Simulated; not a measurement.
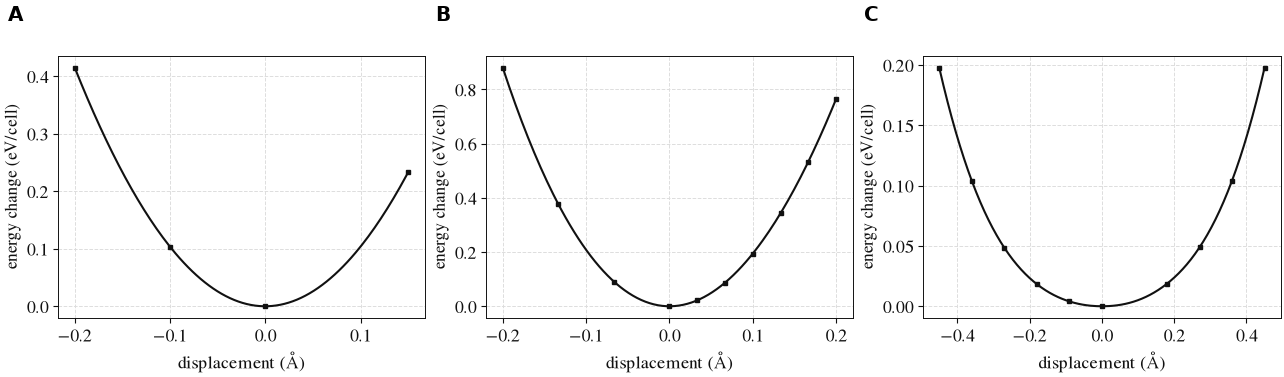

Each panel shows the energy change against displacement for one of these solids: SiO₂, P6_422 (No. 181), 13.5 Å³/atom, direction [0.70711, -0.70711, 0.0], moved atom 4; SnO₂, I4_1/amd (No. 141), 13.4 Å³/atom, direction [0.57735, 0.57735, 0.57735], moved atom 1; SnSe, P4/nmm (No. 129), 50.5 Å³/atom, direction [-0.70647, -0.70647, 0.04251], moved atom 3.

Calculation: one atom of a crystal moved along a line, all else fixed, by plane-wave density functional theory with PAW datasets, free energies less that of the undisturbed cell, pressure positive in compression; scalar-relativistic. Level: LDA, no spin polarisation.

Match the panels to the solids.

Answer. A is SnO₂ (energy change from 0.0000 eV/cell to 0.4147 eV/cell); B is SiO₂ (energy change from 0.0000 eV/cell to 0.8802 eV/cell); C is SnSe (energy change from 0.0000 eV/cell to 0.1977 eV/cell).

For SnSe, limits of the calculation: reference crystal is not relaxed.

Time and hardware: 24 of the runs behind this (LDA single point; inputs of 4 to 9 atoms) needed 7.6 to 95 s of wall time each (median 12 s), on 1 to 2 threads of various AMD EPYC and Intel Xeon processors. The hosts were shared with other jobs. The program was a development build.
